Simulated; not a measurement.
**Hf₃N₅: geometry relaxation (part 2 of 2)**

Continued. System: Hf₃N₅ (slab, 8 atoms in the cell). Method: DFT PBEsol, scalar-relativistic, plane waves, PAW, no spin polarisation; cutoff 420 eV, 9×9×1 k-mesh, Gaussian smearing of 0.1 eV. The structure derives from an entry of the Crystallography Open Database. The input holds or restrains some coordinates. It belongs to a series of runs on one base structure; here: N put at a top N site.

Geometry of the input (Å; fractional positions):
```
3.1831  0.0000  0.0000
-1.5915  2.7566  0.0000
0.0000  0.0000  26.7969
N  0.3333  0.6667  0.3172
Hf 0.6667  0.3333  0.3657
N  0.0000  0.0000  0.4142
Hf 0.3333  0.6667  0.4632
N  0.6667  0.3333  0.5076
Hf 0.0000  0.0000  0.5686
N  0.3333  0.6667  0.5980
N  0.3333  0.6667  0.6510
```

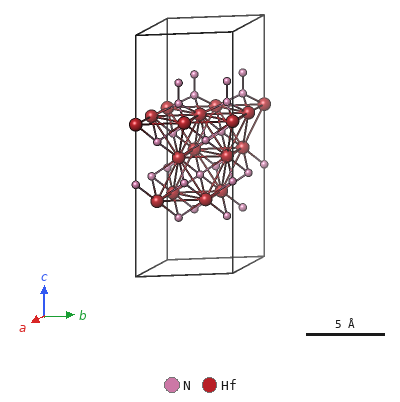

Figure 1. The geometry at step 2 of the log (ball-and-stick view of the 2 × 2 repeat of the cell, with the vacuum cut short, seen slightly off an axis).

## The program's output, continued
```
relax step   4: F+E_penalty+E_count = -48692.89295397 eV  Δ(F+E_penalty+E_count) = -3.095e-1 eV  max|allowed force component| = 5.775e0 eV/Å  Δτ_max = 0.1951 Å  (8 SCF iters, dr2 threshold 1.00e-4 eV, accepted)
efield: sawtooth ramp at fractional position 0.9641 (handed on by an earlier solve), width 0.0400; the density the first Hamiltonian is built on has a dipole p = 0.119 e·Å; the dipole correction subtracts the counter field D = 9.19e-2 V/Å, which shifts the + side's vacuum level by -2.46 eV against the − side's; the planar-averaged density in the ramp window peaks in size at 4.0e-7 e/Å³
preconditioner: auto → LDOS  [metal: Δε(μ)=0.071 eV  Ē_g=16.806 eV  σ=0.100 eV  W_gap=0.38  n_scr=50 (ndim 8)  ℏωp=23.8 eV  f_vac=0.580  D(μ)=6.07/eV (n_scr^D=18)  β→1.0]
SCF 5 converged in 7 iterations: F = -48693.062522 eV  dr2 = 1.37e-5
  Residual-converged pass: ⟨swp⟩=1.1  Hψ=793  notcnv=0  max |occ|·‖R‖ = 7.1e-9 eV (tolerance 1.0e-8 eV)  dr2=1.37e-5  dr2_onsite=6.51e-7  max |Δocc| = 5.8e-12
relax step   5: F+E_penalty+E_count = -48693.06252159 eV  Δ(F+E_penalty+E_count) = -1.696e-1 eV  max|allowed force component| = 1.740e0 eV/Å  Δτ_max = 0.1946 Å  (7 SCF iters, dr2 threshold 1.00e-4 eV, accepted)
efield: sawtooth ramp at fractional position 0.9641 (handed on by an earlier solve), width 0.0400; the density the first Hamiltonian is built on has a dipole p = 0.098 e·Å; the dipole correction subtracts the counter field D = 7.55e-2 V/Å, which shifts the + side's vacuum level by -2.02 eV against the − side's; the planar-averaged density in the ramp window peaks in size at 1.1e-6 e/Å³
preconditioner: auto → LDOS  [metal: Δε(μ)=0.066 eV  Ē_g=16.789 eV  σ=0.100 eV  W_gap=0.35  n_scr=50 (ndim 8)  ℏωp=23.8 eV  f_vac=0.577  D(μ)=7.12/eV (n_scr^D=48)  β→1.0]
SCF 6 converged in 7 iterations: F = -48693.097401 eV  dr2 = 6.95e-5
  Residual-converged pass: ⟨swp⟩=1.1  Hψ=793  notcnv=0  max |occ|·‖R‖ = 7.1e-9 eV (tolerance 1.0e-8 eV)  dr2=6.95e-5  dr2_onsite=1.18e-6  max |Δocc| = 7.2e-12
relax step   6: F+E_penalty+E_count = -48693.09740104 eV  Δ(F+E_penalty+E_count) = -3.488e-2 eV  max|allowed force component| = 3.725e-1 eV/Å  Δτ_max = 0.1137 Å  (7 SCF iters, dr2 threshold 1.00e-4 eV, accepted)
efield: sawtooth ramp at fractional position 0.9641 (handed on by an earlier solve), width 0.0400; the density the first Hamiltonian is built on has a dipole p = 0.103 e·Å; the dipole correction subtracts the counter field D = 7.96e-2 V/Å, which shifts the + side's vacuum level by -2.13 eV against the − side's; the planar-averaged density in the ramp window peaks in size at 4.6e-7 e/Å³
preconditioner: auto → LDOS  [metal: Δε(μ)=0.073 eV  Ē_g=16.816 eV  σ=0.100 eV  W_gap=0.39  n_scr=50 (ndim 8)  ℏωp=23.8 eV  f_vac=0.579  D(μ)=7.41/eV (n_scr^D=62)  β→1.0]
SCF 7 converged in 7 iterations: F = -48693.108641 eV  dr2 = 6.54e-6
relax step   7: F+E_penalty+E_count = -48693.10864097 eV  Δ(F+E_penalty+E_count) = -1.124e-2 eV  max|allowed force component| = 4.941e-2 eV/Å  Δτ_max = 0.0420 Å  (7 SCF iters, dr2 threshold 8.67e-6 eV, accepted)
SCF iter   1: F=—  HF=-48693.109683 eV  |F-HF|=—  |Δ(HF+E_count)|=         —  Δρ=1.73e-3  dr2=2.69e-3  ethr=4.90e-5  p=0.104 e·Å  D=8.04e-2 V/Å  ΔV_dip=-2.15 eV  dr2_dipole=6.31e-7  V_vac-E_F(+/−)=6.19/8.35 eV  ⟨swp⟩=2.0  Hψ=1507  notcnv=0  defer=52
efield: sawtooth ramp at fractional position 0.9641 (handed on by an earlier solve), width 0.0400; the density the first Hamiltonian is built on has a dipole p = 0.104 e·Å; the dipole correction subtracts the counter field D = 8.04e-2 V/Å, which shifts the + side's vacuum level by -2.15 eV against the − side's; the planar-averaged density in the ramp window peaks in size at 1.9e-7 e/Å³
preconditioner: auto → LDOS  [metal: Δε(μ)=0.080 eV  Ē_g=16.815 eV  σ=0.100 eV  W_gap=0.42  n_scr=50 (ndim 8)  ℏωp=23.8 eV  f_vac=0.579  D(μ)=7.47/eV (n_scr^D=62)  β→1.0]
SCF iter   2: F=—  HF=-48693.109093 eV  |F-HF|=—  |Δ(HF+E_count)|=   5.90e-4  Δρ=4.51e-4  dr2=4.51e-4  ethr=2.61e-6  p=0.105 e·Å  D=8.05e-2 V/Å  ΔV_dip=-2.16 eV  dr2_dipole=5.04e-7  V_vac-E_F(+/−)=6.19/8.34 eV  ⟨swp⟩=2.5  Hψ=1338  notcnv=0  defer=51
SCF iter   3: F=—  HF=-48693.109049 eV  |F-HF|=—  |Δ(HF+E_count)|=   4.40e-5  Δρ=1.45e-4  dr2=8.73e-5  ethr=4.38e-7  p=0.105 e·Å  D=8.05e-2 V/Å  ΔV_dip=-2.16 eV  dr2_dipole=9.43e-6  V_vac-E_F(+/−)=6.19/8.34 eV  ⟨swp⟩=2.4  Hψ=1305  notcnv=0  defer=51
SCF iter   4: F=—  HF=-48693.108871 eV  |F-HF|=—  |Δ(HF+E_count)|=   1.78e-4  Δρ=7.00e-5  dr2=5.12e-5  ethr=8.48e-8  p=0.105 e·Å  D=8.04e-2 V/Å  ΔV_dip=-2.16 eV  dr2_dipole=5.62e-8  V_vac-E_F(+/−)=6.19/8.34 eV  ⟨swp⟩=2.9  Hψ=1446  notcnv=0  defer=51
SCF iter   5: F=—  HF=-48693.108867 eV  |F-HF|=—  |Δ(HF+E_count)|=   4.59e-6  Δρ=4.79e-5  dr2=1.42e-5  ethr=4.98e-8  p=0.104 e·Å  D=8.04e-2 V/Å  ΔV_dip=-2.15 eV  dr2_dipole=4.59e-7  V_vac-E_F(+/−)=6.19/8.34 eV  ⟨swp⟩=2.5  Hψ=1063  notcnv=0  defer=51
SCF iter   6: F=—  HF=-48693.108867 eV  |F-HF|=—  |Δ(HF+E_count)|=   1.29e-7  Δρ=1.73e-5  dr2=2.73e-6  ethr=1.38e-8  p=0.104 e·Å  D=8.03e-2 V/Å  ΔV_dip=-2.15 eV  dr2_dipole=1.19e-8  V_vac-E_F(+/−)=6.19/8.34 eV  ⟨swp⟩=2.1  Hψ=1146  notcnv=0  defer=51
SCF iter   7: F=—  HF=-48693.108867 eV  |F-HF|=—  |Δ(HF+E_count)|=   3.19e-7  Δρ=7.78e-6  dr2=5.66e-7  ethr=2.65e-9  p=0.104 e·Å  D=8.03e-2 V/Å  ΔV_dip=-2.15 eV  dr2_dipole=2.13e-8  V_vac-E_F(+/−)=6.19/8.34 eV  ⟨swp⟩=2.2  Hψ=1043  notcnv=0  defer=51
SCF iter   8: F=-48693.108868 eV  HF=-48693.108868 eV  |F-HF|=3.11e-8  |Δ(HF+E_count)|=   2.83e-7  Δρ=2.37e-6  dr2=8.54e-8  ethr=9.71e-11  p=0.104 e·Å  D=8.03e-2 V/Å  ΔV_dip=-2.15 eV  dr2_dipole=1.12e-8  V_vac-E_F(+/−)=6.19/8.34 eV  ⟨swp⟩=17.9  Hψ=7798  notcnv=0
SCF 8 converged in 8 iterations: F = -48693.108868 eV  dr2 = 8.54e-8
relax step   8: F+E_penalty+E_count = -48693.10886753 eV  Δ(F+E_penalty+E_count) = -2.266e-4 eV  max|allowed force component| = 2.647e-2 eV/Å  Δτ_max = 0.0133 Å  (8 SCF iters, accepted)
WARN: The output density's exchange-correlation potential varies sharply where the density is thin. Do not read a vacuum level from v_tot or v_xc, or from such a field of the output density. On a cell that repeats whose density bears no net charge and no dipole along the vacuum's axis use v_es (v_loc + v_h of the components); under efield.dipole_correction with no amplitude use v_es + v_field, which holds any external_charges[].barrier, or the levels of the report's work_function block, which leave it out; under a non-zero efield.amplitude the vacuum is tilted and has no level; on a cell that repeats and bears such a dipole with no correction it is tilted too, and efield.dipole_correction with no amplitude gives each side of its ramp a level where efield: is served; in a cell that repeats whose density bears a net charge (total_charge, or a fill off its count) it is curved and has none; of a slab under crystal.periodic whose density bears no net charge use v_es, which has a level on each side, short of where the two are joined; of another it falls or rises all the way out and has none; of a slab beside external_charges read slab_vacuum_level instead, which it has where they leave it neutral. The grid or the basis barely resolves most such structure, and the values can differ between equally converged runs; as a rule a tighter scf.convergence.dr2_threshold does not remove it. Where the density itself ripples (under the LDA too) a higher basis.ecutwfc lessens it. The files hold the spikes' plane waves up to the density's cutoff. Files: v_tot_of_output_density and the like, and their columns of v_z.tsv (output.write_potential); v_xc_of_output_density and the like, and their columns of v_comp_z.tsv (output.write_potential_components). Measured: with its Gaussian average of σ = 0.25 Å subtracted twice, the exchange-correlation potential is over 0.1 eV at 20 of the grid points where the equally averaged density (valence and model cores) is under 1e-3 e/Å³, and 0.228 eV at the most among them, at an averaged density of 1.5e-7 e/Å³. The input density's (outcome.potential() and, of a run that writes arrays, v_tot and v_xc) is over 0.1 eV, so measured, at 59 points of its own thin density, 0.323 eV at the most. See output.write_potential in the manual, Limitations
SCF converged after 8 iterations
Free energy (F): -48693.108868 eV
Harris-Foulkes:  -48693.108868 eV  (|F-HF|=3.11e-8)
Internal energy: -48693.071566 eV  (E = F + TS)
E sigma→0 (E₀):  -48693.090217 eV
Entropy (-TS):   -0.037301 eV (-4.663 meV/atom)
Fermi energy:    2.702498 eV
Dipole field:    D = 0.080191 V/Å  (p = 0.104202 e·Å, saw-weighted, corrected)
Work function:   Φ+ = 6.1938 eV   Φ− = 8.3426 eV
Levels:          The Fermi level and band energies are counted from a zero that moves with the ramp; work functions are not
--- Per-component energies (eV) ---
  E_band       = -1414.966384
  E_kinetic    = 1914.293535
  E_local      = -236049.182663  (includes V_loc(G=0)·N_el)
  E_nonlocal   = -3483.180174
  E_hartree    = 116603.649921
  E_xc         = -1187.340970
  E_vxc        = -1173.700616  (∫ρ·V_xc dr)
  E_paw        = -21032.109490  (= ΣΔE_a)
  E_vpaw       = 4166.804088  (= ΣTr[D̂ρ^β])
  E_aug_tail   = 0.000448  (compensation charges beyond the density's cutoff)
  E_efield     = 0.004178  (sawtooth field / dipole correction)
  E_vefield    = 2.586347  (∫n·V_field dr)
  E_ewald      = 94536.899881
  E_core_change = 3.893769  (= ΣΔE_core)
  E_smearing   = -0.037301  (= −TS)
  E_closure    = 0.000000  (closes the sum)
  Σ components = -48693.108868   (vs F -48693.108868, Δ=0.00e0)
--- Forces (eV/Å), atoms counted from 1 ---
  atom   1  N      0.00000000    -0.00000000     5.00632380
  atom   2  Hf     0.00000000    -0.00000000    -6.58063340
  atom   3  N     -0.00000000     0.00000000     1.56076990
  atom   4  Hf    -0.00000000     0.00000000     0.00441261
  atom   5  N     -0.00000000     0.00000000    -0.00077387
  atom   6  Hf     0.00000000     0.00000000    -0.00930630
  atom   7  N      0.00000000     0.00000000     0.02647489
  atom   8  N     -0.00000000    -0.00000000    -0.00725815
  max |Σ_I F_I| component: 9.47e-6 eV/Å
--- Band table (eV; the first three rows and the last of 12) ---
  k-point 0: bands = ["-59.8176", "-59.7177", "-58.2663", "-29.0273", "-28.4284", "-28.2962", "-28.2962", "-28.1799", "-28.1799", "-27.1112", "-26.7009", "-26.7009", "-20.1938", "-14.0720", "-12.6256", "-9.8658", "-9.7769", "-9.7769", "-9.7446", "-9.7149", "-9.7149", "-9.6780", "-9.6757", "-9.6438", "-9.6438", "-9.6388", "-9.6002", "-9.6002", "-9.5594", "-9.2592", "-8.7036", "-8.2074", "-8.1990", "-8.1990", "-8.1575", "-8.1575", "-8.1148", "-8.0466", "-4.9739", "-3.7293", "-3.7293", "-3.6935", "-2.7684", "-2.7684", "-2.0854", "-1.1602", "-1.1602", "1.4506", "2.4880", "2.4880", "2.9223", "3.1618", "3.1618", "3.9625", "4.0336", "4.0336", "5.2075", "5.2075", "5.4107", "6.1445", "6.4894", "6.4894"]
  k-point 1: bands = ["-59.8121", "-59.7132", "-58.2614", "-28.9985", "-28.4629", "-28.3556", "-28.3203", "-28.2589", "-28.1943", "-27.0946", "-26.7903", "-26.7196", "-20.1602", "-13.9025", "-12.5902", "-9.8513", "-9.7716", "-9.7709", "-9.7398", "-9.7212", "-9.7154", "-9.6849", "-9.6541", "-9.6451", "-9.6397", "-9.6336", "-9.6059", "-9.6012", "-9.5682", "-9.2136", "-8.6917", "-8.2037", "-8.1943", "-8.1943", "-8.1636", "-8.1585", "-8.1234", "-8.0490", "-4.8301", "-3.9449", "-3.7416", "-3.7265", "-2.8611", "-2.7356", "-2.0397", "-1.5248", "-1.2250", "1.2683", "2.1113", "2.5280", "2.5391", "3.0981", "3.1276", "4.0136", "4.2668", "4.4174", "5.0053", "5.4693", "5.7194", "6.3789", "6.5904", "6.6622"]
  k-point 2: bands = ["-59.7981", "-59.7018", "-58.2489", "-28.9359", "-28.6470", "-28.4898", "-28.3796", "-28.3520", "-28.2319", "-27.0569", "-27.0063", "-26.7668", "-20.0758", "-13.5297", "-12.5148", "-9.8249", "-9.7582", "-9.7470", "-9.7316", "-9.7258", "-9.7184", "-9.7043", "-9.6394", "-9.6298", "-9.6244", "-9.6205", "-9.6062", "-9.6049", "-9.5873", "-9.0925", "-8.6201", "-8.1934", "-8.1827", "-8.1815", "-8.1746", "-8.1622", "-8.1423", "-8.0443", "-4.7656", "-4.1992", "-3.8173", "-3.7319", "-3.0771", "-2.6856", "-2.4679", "-1.8238", "-1.3490", "0.7421", "1.4154", "2.4047", "2.5374", "2.7826", "3.4783", "3.9406", "4.4018", "4.6401", "5.4290", "6.2748", "6.3887", "6.6732", "6.9162", "7.2721"]
  k-point 11: bands = ["-59.7642", "-59.6743", "-58.2186", "-28.9052", "-28.8547", "-28.8096", "-28.6297", "-28.4416", "-28.4234", "-27.2091", "-27.1881", "-26.9577", "-19.8723", "-13.0328", "-12.1870", "-9.7845", "-9.7614", "-9.7405", "-9.7333", "-9.7235", "-9.6943", "-9.6941", "-9.6411", "-9.6292", "-9.6291", "-9.6110", "-9.5873", "-9.5679", "-9.5627", "-8.7129", "-8.1979", "-8.1961", "-8.1879", "-8.1817", "-8.1684", "-8.1424", "-8.1235", "-7.9453", "-5.1018", "-5.0941", "-4.2058", "-3.5521", "-3.1557", "-3.0641", "-2.8030", "-2.4187", "-2.0126", "0.6937", "1.7011", "2.0673", "2.0937", "3.2316", "3.4854", "3.9532", "4.4441", "5.7607", "6.1299", "6.4836", "7.7756", "7.9116", "7.9698", "8.6366"]
--- Relaxed structure (8 steps of the walk, 8 accepted, 0 SCFs on fresh bases) ---
  F+E_penalty+E_count = -48693.10886753 eV   max|allowed force component| = 2.647e-2 eV/Å
  atoms:
    - { symbol: N, position: [0.3333333333333333, 0.6666666666666667, 0.3172006816] }
    - { symbol: Hf, position: [0.6666666666666667, 0.33333333333333337, 0.3656945453] }
    - { symbol: N, position: [-1.8503717076008884e-17, -2.3129646347434486e-17, 0.4141884089999999] }
    - { symbol: Hf, position: [0.3333333333333333, 0.6666666666666667, 0.464012017937842] }
    - { symbol: N, position: [0.6666666666666667, 0.33333333333333337, 0.5124213852718129] }
    - { symbol: Hf, position: [-1.8503717076008884e-17, -2.3129646347434486e-17, 0.5576085362353954] }
    - { symbol: N, position: [0.3333333333333333, 0.6666666666666667, 0.6156763520742672] }
    - { symbol: N, position: [0.3333333333333333, 0.6666666666666667, 0.6594027994844734] }
```

## Trajectory as extended XYZ (Å, eV, eV/Å), 8 frames, from step=1 to step=8
```
8
Lattice="3.1831 0.0000 0.0000 -1.5915 2.7566 0.0000 0.0000 0.0000 26.7969" Properties=species:S:1:pos:R:3:forces:R:3 step=1 energy=-48691.13014
N     0.0000    1.8378    8.5000    0.0000   0.0000   5.1950
Hf    1.5915    0.9189    9.7995    0.0000   0.0000  -6.9209
N     0.0000    0.0000   11.0990    0.0000   0.0000   1.7675
Hf    0.0000    1.8378   12.4134    0.0000   0.0000  -0.5969
N     1.5915    0.9189   13.6025    0.0000   0.0000   1.9212
Hf    0.0000    0.0000   15.2365    0.0000   0.0000  -3.4465
N     0.0000    1.8378   16.0258    0.0000   0.0000   5.2077
N     0.0000    1.8378   17.4458    0.0000   0.0000  -3.1275
8
Lattice="3.1831 0.0000 0.0000 -1.5915 2.7566 0.0000 0.0000 0.0000 26.7969" Properties=species:S:1:pos:R:3:forces:R:3 step=2 energy=-48691.78435
N     0.0000    1.8378    8.5000    0.0000   0.0000   5.0705
Hf    1.5915    0.9189    9.7995    0.0000   0.0000  -6.6156
N     0.0000    0.0000   11.0990    0.0000   0.0000   1.6437
Hf    0.0000    1.8378   12.4272    0.0000   0.0000  -0.5668
N     1.5915    0.9189   13.6879    0.0000   0.0000  -0.0161
Hf    0.0000    0.0000   15.0391    0.0000   0.0000  -1.8711
N     0.0000    1.8378   15.9659    0.0000   0.0000   5.7481
N     0.0000    1.8378   17.3328    0.0000   0.0000  -3.3890
8
Lattice="3.1831 0.0000 0.0000 -1.5915 2.7566 0.0000 0.0000 0.0000 26.7969" Properties=species:S:1:pos:R:3:forces:R:3 step=3 energy=-48692.58344
N     0.0000    1.8378    8.5000    0.0000   0.0000   5.0613
Hf    1.5915    0.9189    9.7995    0.0000   0.0000  -6.6715
N     0.0000    0.0000   11.0990    0.0000   0.0000   1.5573
Hf    0.0000    1.8378   12.4189    0.0000   0.0000   0.1698
N     1.5915    0.9189   13.7085    0.0000   0.0000   0.1326
Hf    0.0000    0.0000   15.0258    0.0000   0.0000  -2.5131
N     0.0000    1.8378   16.1659    0.0000   0.0000   2.1685
N     0.0000    1.8378   17.3858    0.0000   0.0000   0.0971
8
Lattice="3.1831 0.0000 0.0000 -1.5915 2.7566 0.0000 0.0000 0.0000 26.7969" Properties=species:S:1:pos:R:3:forces:R:3 step=4 energy=-48692.89295
N     0.0000    1.8378    8.5000    0.0000   0.0000   4.9256
Hf    1.5915    0.9189    9.7995    0.0000   0.0000  -6.4976
N     0.0000    0.0000   11.0990    0.0000   0.0000   1.2764
Hf    0.0000    1.8378   12.4237    0.0000   0.0000  -0.4727
N     1.5915    0.9189   13.6932    0.0000   0.0000  -0.2732
Hf    0.0000    0.0000   14.8307    0.0000   0.0000   0.0948
N     0.0000    1.8378   16.3318    0.0000   0.0000  -4.8264
N     0.0000    1.8378   17.4521    0.0000   0.0000   5.7755
8
Lattice="3.1831 0.0000 0.0000 -1.5915 2.7566 0.0000 0.0000 0.0000 26.7969" Properties=species:S:1:pos:R:3:forces:R:3 step=5 energy=-48693.06252
N     0.0000    1.8378    8.5000    0.0000   0.0000   5.0263
Hf    1.5915    0.9189    9.7995    0.0000   0.0000  -6.8126
N     0.0000    0.0000   11.0990    0.0000   0.0000   1.1589
Hf    0.0000    1.8378   12.3856    0.0000   0.0000   0.6784
N     1.5915    0.9189   13.7189    0.0000   0.0000  -0.4584
Hf    0.0000    0.0000   14.8787    0.0000   0.0000   0.6457
N     0.0000    1.8378   16.4553    0.0000   0.0000   1.5028
N     0.0000    1.8378   17.6466    0.0000   0.0000  -1.7399
8
Lattice="3.1831 0.0000 0.0000 -1.5915 2.7566 0.0000 0.0000 0.0000 26.7969" Properties=species:S:1:pos:R:3:forces:R:3 step=6 energy=-48693.09740
N     0.0000    1.8378    8.5000    0.0000   0.0000   4.9723
Hf    1.5915    0.9189    9.7995    0.0000   0.0000  -6.3519
N     0.0000    0.0000   11.0990    0.0000   0.0000   1.8480
Hf    0.0000    1.8378   12.4719    0.0000   0.0000  -0.2581
N     1.5915    0.9189   13.7816    0.0000   0.0000  -0.1303
Hf    0.0000    0.0000   14.9924    0.0000   0.0000  -0.1436
N     0.0000    1.8378   16.5342    0.0000   0.0000   0.3725
N     0.0000    1.8378   17.7111    0.0000   0.0000  -0.3070
8
Lattice="3.1831 0.0000 0.0000 -1.5915 2.7566 0.0000 0.0000 0.0000 26.7969" Properties=species:S:1:pos:R:3:forces:R:3 step=7 energy=-48693.10864
N     0.0000    1.8378    8.5000    0.0000   0.0000   5.0007
Hf    1.5915    0.9189    9.7995    0.0000   0.0000  -6.5456
N     0.0000    0.0000   11.0990    0.0000   0.0000   1.6049
Hf    0.0000    1.8378   12.4393    0.0000   0.0000  -0.0063
N     1.5915    0.9189   13.7416    0.0000   0.0000  -0.0494
Hf    0.0000    0.0000   14.9504    0.0000   0.0000   0.0072
N     0.0000    1.8378   16.5116    0.0000   0.0000   0.0289
N     0.0000    1.8378   17.6832    0.0000   0.0000  -0.0410
8
Lattice="3.1831 0.0000 0.0000 -1.5915 2.7566 0.0000 0.0000 0.0000 26.7969" Properties=species:S:1:pos:R:3:forces:R:3 step=8 energy=-48693.10887
N     0.0000    1.8378    8.5000    0.0000   0.0000   5.0063
Hf    1.5915    0.9189    9.7995    0.0000   0.0000  -6.5806
N     0.0000    0.0000   11.0990    0.0000   0.0000   1.5608
Hf    0.0000    1.8378   12.4341    0.0000   0.0000   0.0044
N     1.5915    0.9189   13.7313    0.0000   0.0000  -0.0008
Hf    0.0000    0.0000   14.9422    0.0000   0.0000  -0.0093
N     0.0000    1.8378   16.4982    0.0000   0.0000   0.0265
N     0.0000    1.8378   17.6700    0.0000   0.0000  -0.0073
```

## Summary

```tsv
quantity	value
outcome	converged under the restraints of the input
electrons treated	103
free energy	−48693.1089 eV
work function, top face	6.19 eV
work function, bottom face	8.34 eV
Fermi energy	2.702 eV
gap on the k-point mesh	none (metallic)
final volume	235.13 Å³
work function (upper face)	6.19 eV
largest force (length of the vector) at the end, held atoms and coordinates included	6.581 eV/Å
hardware	2 threads of Intel Xeon (Granite Rapids), 32 GiB of memory available, shared host
wall time	51 s (CPU time 99 s)
peak memory	0.62 GiB
```

## Remarks

Warnings of the run: the exchange-correlation potential is rough where the density is thin. Spin–orbit coupling is left out, which matters for Hf. The cell holds an odd number of electrons but the run has no spin polarisation.
